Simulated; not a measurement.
Sr$_{2}$N: several calculations on one system

### Relaxation

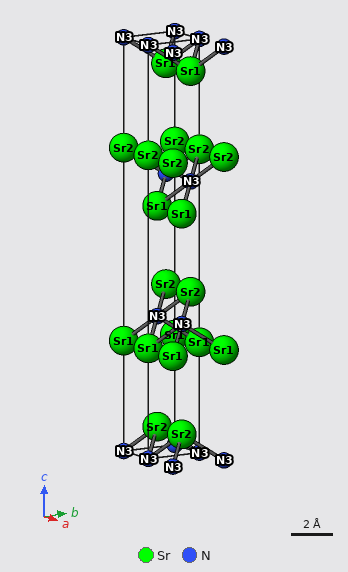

This is the input geometry for a relaxation of solid Sr2N (set up in R-3m). Style: ball-and-stick. Shown: the conventional cell (3 times the calculation's cell), repeated 2 × 1 × 1 with one cell outlined, slightly off an axis. Lengths and directions refer to the drawn axes.

Case: volume × 0.94, shape and atoms relaxed.

Level of theory: DFT PBE, scalar-relativistic, plane waves, PAW.

The input:
```yaml
crystal:
  lattice:
    - [1.8905321679, 1.091499256, 6.791978467]
    - [-1.8905321679, 1.091499256, 6.791978467]
    - [0.0, -2.182998512, 6.791978467]
  atoms:
    - { symbol: Sr, position: [0.2667510269, 0.2667510269, 0.2667510269] }
    - { symbol: Sr, position: [0.7332489731, 0.7332489731, 0.7332489731] }
    - { symbol: "N", position: [0.0, 0.0, 0.0] }
basis:
  ecutwfc: 420
kpoints:
  mp_grid: { grid: [12, 12, 12] }
hamiltonian:
  xc: pbe
scf:
  occupations: { method: gaussian, width: 0.1 }
output:
  forces: true
  stress: true
  eigenvalues: true
relax:
  adjacent_minimum: "off"
  f_tol: 0.01
  max_steps: 30
  cell: { stress_tol: 0.1, fix: [volume] }
```

What does the optimiser find from here?

Answer. The largest moves relative to the cell, 0.021 Å, are those of Sr1 and Sr2. Sr1 goes along −c. N stays in place. The drawn cell changes at constant volume: a = b 3.781 → 3.791 Å (+0.3 %), c 20.376 → 20.271 Å (−0.5 %). Some distances before and after: Sr1–Sr2 3.482 → 3.508 Å, Sr1–N3 2.570 → 2.583 Å. The space group stays R-3m (No. 166). The energy falls by 4.6 meV per cell of the calculation in 2 accepted moves (4 points after the start). The largest force component goes from 0.22 to 0.00076 eV/Å. The pressure goes from 2.31 to 1.75 GPa. The line search rejected the trial step at point 1 of the run, counted from 0. At 1 point the geometry stayed and the basis and grid were re-selected for the new cell (energy shift of less than 0.05 meV per cell of the calculation at most each time). The run took roughly 90 core-seconds on a shared host.

Step by step:

```tsv
step	E − E(0), meV/atom	largest force component, eV/Å	pressure, GPa	note
0	0.00	0.2175	2.31	
1	45.59	1.2340	-0.73	rejected
2	-1.52	0.0222	1.70	
3	-1.54	0.0008	1.75	
4	-1.55	0.0008	1.75	same geometry, new basis
```

### Relaxation

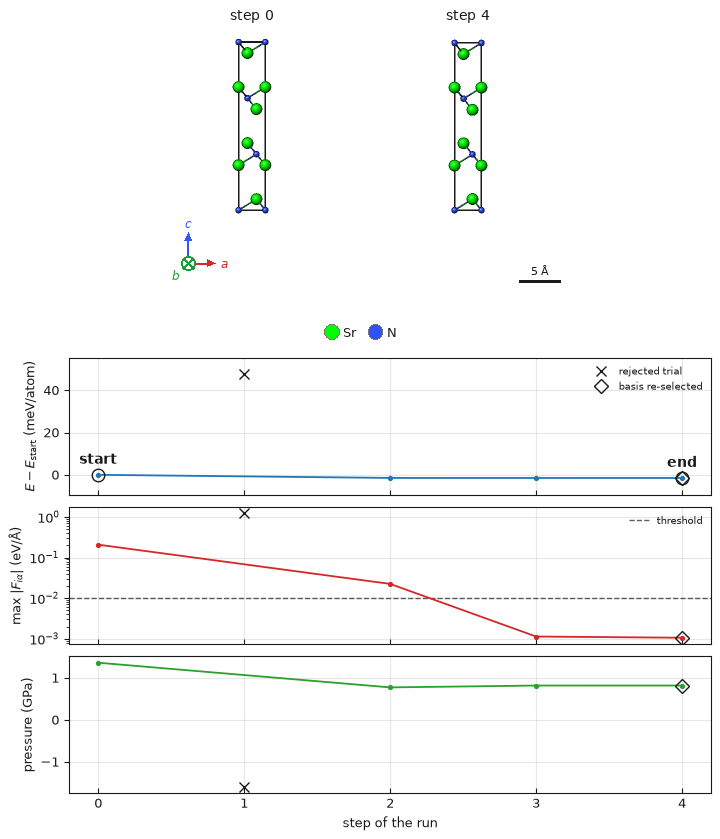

First and last geometry of a relaxation of solid Sr2N (set up in R-3m), with the history of the run. The picture is a ball-and-stick view of the conventional cell (3 times the calculation's cell), seen along the b axis. Lengths and directions refer to the drawn axes.

Case: volume × 0.97, shape and atoms relaxed.

Level of theory: DFT PBE, scalar-relativistic, plane waves, PAW. Settings: plane-wave cutoff 420 eV; k-point mesh 12 × 12 × 12; occupations gaussian; smearing width 0.1 eV; no spin polarisation; cell relaxed at fixed volume; force threshold 0.01 eV/Å; at most 30 steps.

### What do the curves and the structures tell?

It converged. Over 2 accepted moves (4 points after the start) the energy falls by 1.5 meV per atom. Largest force component: 0.21 eV/Å at the start, 0.0011 eV/Å at the end. The pressure goes from 1.36 to 0.82 GPa. The line search rejected the trial step at point 1 of the run, counted from 0. At 1 point the geometry stayed and the basis and grid were re-selected for the new cell (energy shift of less than 0.05 meV per atom at most each time). The largest moves relative to the cell, 0.022 Å, are those of Sr atoms. N stays in place. The drawn cell changes at constant volume: a = b 3.811 → 3.821 Å (+0.3 %), c 20.701 → 20.590 Å (−0.5 %). Near-neighbour distances that change, for instance: Sr–Sr 3.493 → 3.519 Å, N–Sr 2.585 → 2.597 Å. The space group stays R-3m (No. 166). The run took about 90 core-seconds on a shared host.

| step | E − E(0), meV/atom | largest force component, eV/Å | pressure, GPa | note |
| --- | --- | --- | --- | --- |
| 0 | 0.00 | 0.2081 | 1.36 |  |
| 1 | 47.51 | 1.2298 | -1.60 | rejected |
| 2 | -1.48 | 0.0225 | 0.77 |  |
| 3 | -1.49 | 0.0011 | 0.82 |  |
| 4 | -1.50 | 0.0011 | 0.82 | same geometry, new basis |

### A change

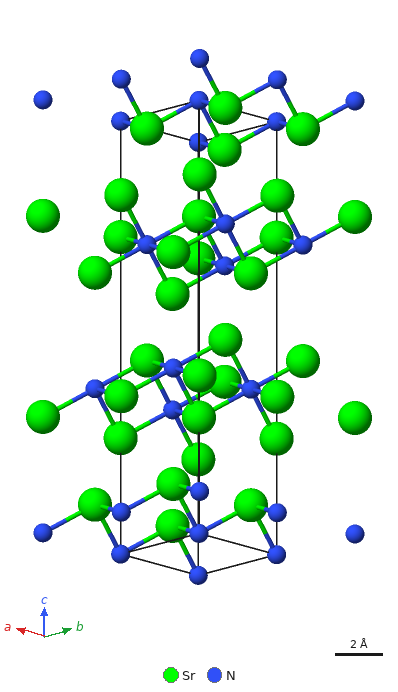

Reference structure: solid Sr₂N (set up in R-3m). A ball-and-stick model of the conventional cell (3 times the calculation's cell), repeated 2 × 2 × 1 with one cell outlined, seen from a free direction. Lengths and directions refer to the drawn axes.

Computed with DFT PBE, scalar-relativistic, plane waves, PAW. (plane-wave cutoff 420 eV; k-point mesh 12 × 12 × 12; occupations gaussian; smearing width 0.1 eV; no spin polarisation)

Now this is done to it. The volume is changed by +6.0 %. The cell's shape and the atoms are relaxed at that volume.

### Predict the response.

The drawn cell changes as follows: a = b 3.850 → 3.902 Å (+1.4 %), c 20.912 → 21.578 Å (+3.2 %); the volume changes by +6.0 %. The largest moves relative to the cell, 0.044 Å, are those of Sr atoms. N stays in place. Near-neighbour distances before and after: N–Sr 2.611 → 2.636 Å. The space group stays R-3m (No. 166). It costs 7.1 meV per atom. The pressure goes from 0.0 to −1.2 GPa.

The changed structure in the same view:

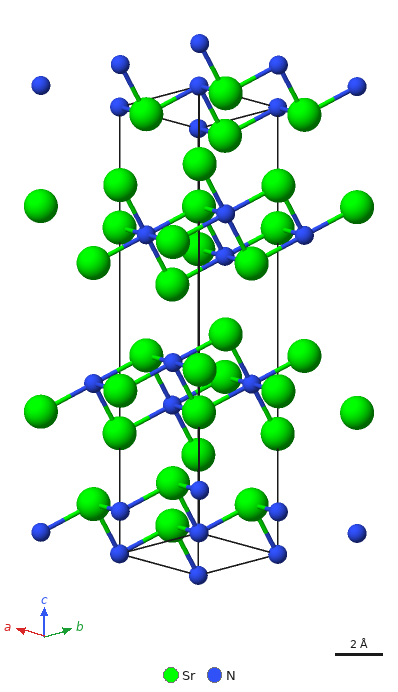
